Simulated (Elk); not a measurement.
**Energy of AgI along an even scaling of the cell**

System: AgI (2 atoms in the cell).
Method: Kohn-Sham DFT of a periodic cell, PBEsol, APW+lo converged, no spin polarisation (Elk 11.2.3 (patched build)).

The 7 runs differ only in the geometry, by an even scaling of the cell at fixed fractional positions. The structure derives from an entry of the Crystallography Open Database.

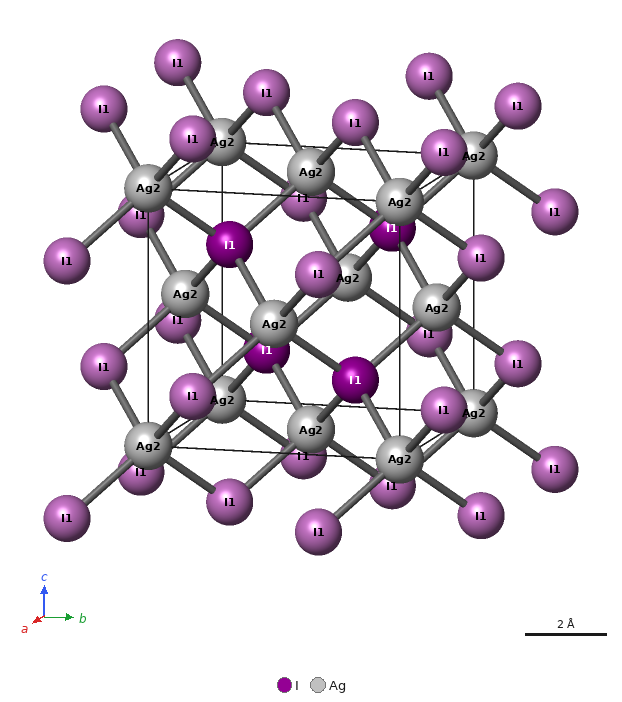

Figure 1. The structure of run 4 (ball-and-stick view of the cell 4 times as large as that of the calculation, set on its symmetry axes, seen slightly off an axis; neighbours outside the cell are drawn fainter; atoms are numbered from 1 in the order of the input). An atom can appear more than once, as a periodic image.

## Input of run 4
```
tasks
  0

xctype
  22

rgkmax
  10.0

gmaxvr
  20.0

lmaxapw
  10

lmaxo
  8

nrmtscf
  1.5

nxlo
  2

lorbcnd
  .true.

nempty
  8

epspot
  1e-06

epsengy
  1e-05

maxscl
  120

stype
  3

swidth
  0.001837466

tforce
  .true.

sppath
  './'

avec
  0.00000000000 6.11609860235 6.11609860235
  6.11609860235 0.00000000000 6.11609860235
  6.11609860235 6.11609860235 0.00000000000

atoms
  2
  'I.in'
  1
  0.7500000000 0.7500000000 0.7500000000   0.000 0.000 0.000
  'Ag.in'
  1
  0.0000000000 0.0000000000 0.0000000000   0.000 0.000 0.000

ngridk
  7 7 7
```

Command:
```bash
OMP_NUM_THREADS=2 elk
```

Run 3 differs from it as follows:
```diff
-  0.00000000000 6.11609860235 6.11609860235
-  6.11609860235 0.00000000000 6.11609860235
-  6.11609860235 6.11609860235 0.00000000000
+  0.00000000000 6.07504972392 6.07504972392
+  6.07504972392 0.00000000000 6.07504972392
+  6.07504972392 6.07504972392 0.00000000000
```

## Results, with one run withheld

| run | volume per atom (Å³) | free energy per atom, from the lowest run given (meV) | gap on the mesh (eV) |
| --- | --- | --- | --- |
| 1 | 31.868 | 9.94 | 1.19 |
| 2 | 32.546 | 3.18 | 1.19 |
| 3 | 33.224 | ? | ? |
| 4 | 33.902 | 0.00 | 1.20 |
| 5 | 34.580 | 2.66 | 1.20 |
| 6 | 35.258 | 7.81 | 1.20 |
| 7 | 35.936 | 15.09 | 1.20 |

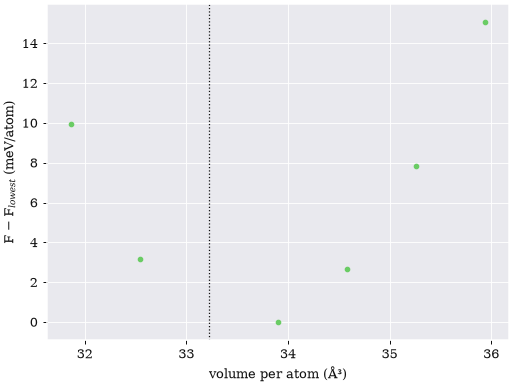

Figure 2. Free energy per atom of the runs given; the dotted line marks run 3.

What should run 3 give?

A cubic polynomial in V^(−2/3) (the Birch–Murnaghan form), fitted to the 6 runs given, misses them by at most 0.03 meV per atom. With x = V^(−2/3) − 0.09535 Å⁻², it reads F = 0.10884 − 1292 x + 8.6199e+05 x² + 5.9407e+06 x³ (meV per atom). At run 3 it gives 0.02 meV per atom, and the run itself gives 0.01. The fit has its minimum at 33.570 Å³ per atom, where V d²F/dV² gives 34.3 GPa: the bulk modulus at this level, since symmetry fixes the shape and the positions.

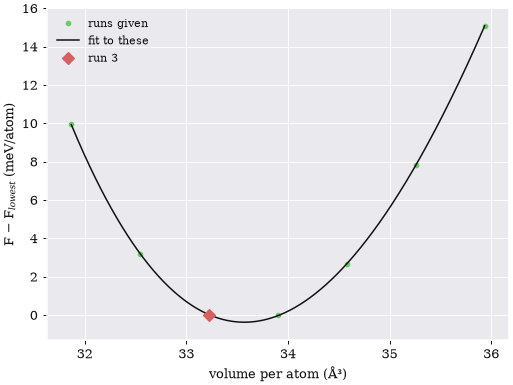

Figure 3. The fit and the withheld run.

## End of the output (run 3)
```
[...]
 core                        :    64.00000000
 valence                     :    36.00000000
 interstitial                :    3.742840687
 muffin-tins (core leakage)
  species : 1 (I)
   atom 1                    :    50.57985462     (  0.4096952071E-03)
  species : 2 (Ag)
   atom 1                    :    45.67730470     ( -0.1137147535E-05)
 total in muffin-tins        :    96.25715931
 total calculated charge     :    99.99965056
 total charge                :    100.0000000
 error                       :   0.3494404334E-03

┌──────────────────────────────┐
│ Self-consistent loop stopped │
└──────────────────────────────┘

Warning : core states of species 1 leak from the muffin-tin :   0.4096952071E-03

Wrote STATE.OUT

Warning : forces can be off the total's slope at a low rgkmax or by a GGA

Forces :
 species :    1 (I)
  atom :    1
   Hellmann-Feynman          :     0.00000000    0.00000000    0.00000000
   IBS                       :    -0.00000000   -0.00000000   -0.00000000
   total force               :    -0.00000000    0.00000000    0.00000000
   total magnitude           :     0.00000000
 species :    2 (Ag)
  atom :    1
   Hellmann-Feynman          :     0.00000000    0.00000000   -0.00000000
   IBS                       :    -0.00000000   -0.00000000    0.00000000
   total force               :     0.00000000   -0.00000000   -0.00000000
   total magnitude           :     0.00000000
```

Warnings of the run: core states of species 1 leak from the muffin-tin; forces can be off the total's slope: 2 to 8 per cent in diamond at rgkmax 7 and under, 4e-4 Ha/bohr in iron by PBE: check them with a larger rgkmax.

Cost: 7 timed runs behind this (PBEsol equation of state; inputs of 2 atoms) took 2 to 2.4 min of wall time each (median 2.1 min), on 2 threads of Arm Neoverse V1. The hosts were shared, so the times are rough.
